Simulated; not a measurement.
Consider BeSO$_{4}$.

Input

```
crystal:
  lattice:
    - [-2.254743505, 2.254743505, 3.4557484584]
    - [2.254743505, -2.254743505, 3.4557484584]
    - [2.254743505, 2.254743505, -3.4557484584]
  atoms:
    - { symbol: Be, position: [0.75, 0.25, 0.5] }
    - { symbol: S, position: [0.0, 0.0, 0.0] }
    - { symbol: O, position: [0.3535039402, -0.0150117153, 0.0985868681] }
    - { symbol: O, position: [1.0150117153, 0.1135985834, 0.3685156555] }
    - { symbol: O, position: [0.8864014166, 0.2549170721, 0.9014131319] }
    - { symbol: O, position: [0.7450829279, 0.6464960598, 0.6314843445] }
basis:
  ecutwfc: 500
kpoints:
  mp_grid: { grid: [8, 8, 8] }
hamiltonian:
  xc: r2scan
scf:
  occupations: { method: gaussian, width: 0.02 }
output:
  forces: true
  stress: true
  eigenvalues: true
  write_density: true
  write_potential: true
  elf: true
  volumetric_format: npy
relax:
  adjacent_minimum: "off"
  f_tol: 0.005
  max_steps: 80
  cell: { stress_tol: 0.05 }
```

Launched as:

```sh
dft run input.yaml --threads 1 --pin off --max-ram 2560MiB --backend cpu --events-out ev --progress --plain --runs-dir out
```

Below, planes, directions and counts refer to the conventional cell (a = 4.49 Å, b = 4.49 Å, c = 6.92 Å, α = 90.00°, β = 90.00°, γ = 90.00°).

The fields are those of the relaxed geometry.

Space group I-4.

The calculation used an electronic-structure code, DFT r2SCAN, scalar-relativistic, plane waves, PAW.

> What can the converged valence pseudo-density and electron localisation function tell about the bonding?

S–O (1.47 Å): ρ at the midpoint is about 2.3 e/Å³; the ELF peaks at about 0.85 between the atoms (a polar covalent bond).

> Metal or insulator at this level of theory?

It is gapped, with a Kohn–Sham gap of 7.9 eV at the computed k-points (the band edges may lie off the mesh, which would make the gap smaller).

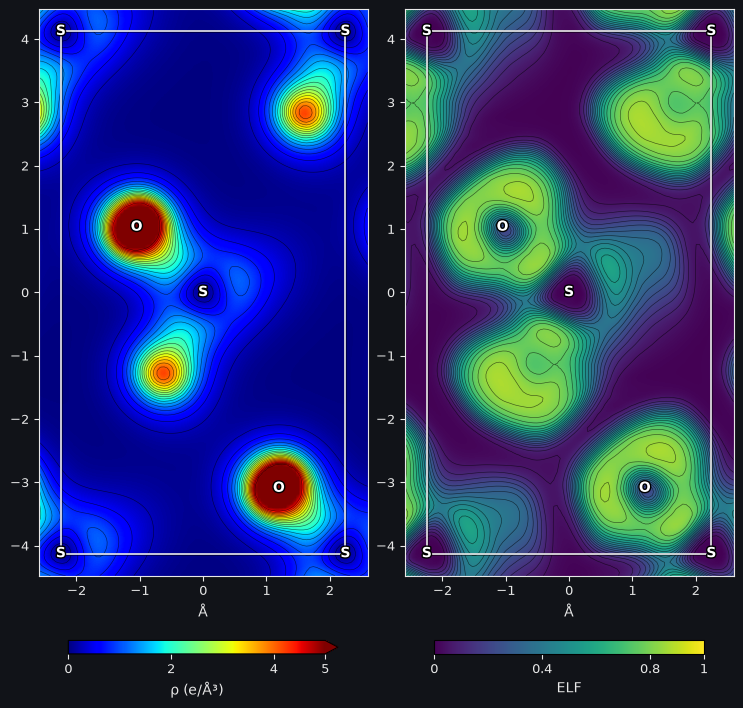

Computed valence pseudo-density and electron localisation function on the (101̄) plane of the conventional cell, in this order. Atoms just off the plane (Be, 0.9 Å away and O, 0.4 Å away) can leave unmarked features too.

The density is the valence pseudo-density of a PAW calculation; it isn't the true density close to the nuclei.

Run time: the r2SCAN cell relaxation behind this (6 atoms in its input) took 2.6 min of wall time on one thread of Arm Neoverse V2. The host was shared, so the time is rough. The program was a development build.
